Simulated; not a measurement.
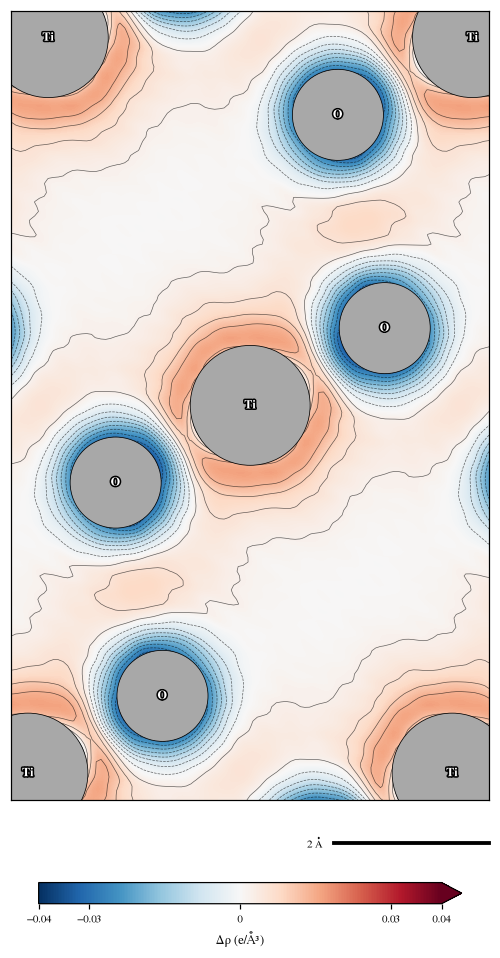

TiO2. Difference of the valence pseudo-densities of two functionals at the same geometry, on the (11̄0) plane of the calculation cell: one of PBEsol and r2SCAN less the other.

Space group C2/c; a cell that goes back to a database of computed crystals (as listed there, or changed since), not necessarily the ambient phase; computed without spin polarisation.

Both computed with an electronic-structure code (plane waves, PAW), on the same k-point mesh. Grey discs cover the atomic cores.

### Which was subtracted from which, and what does the map show?

It is PBEsol less r2SCAN. Against r2SCAN, PBEsol gives more density around Ti (+0.009 e/Å³ on average at 1.1 Å from the nucleus), less density around O (−0.017 e/Å³ on average at 0.7 Å from the nucleus) and a change of +0.007 e/Å³ at the midpoint of Ti–O.

Of two timed runs behind this (inputs of 6 atoms), the shorter needed 15 s of wall time and the longer 17 s, on one thread of Arm Neoverse V2 or Intel Xeon 6975P-C (Granite Rapids). The hosts were shared, and the program was a development build.
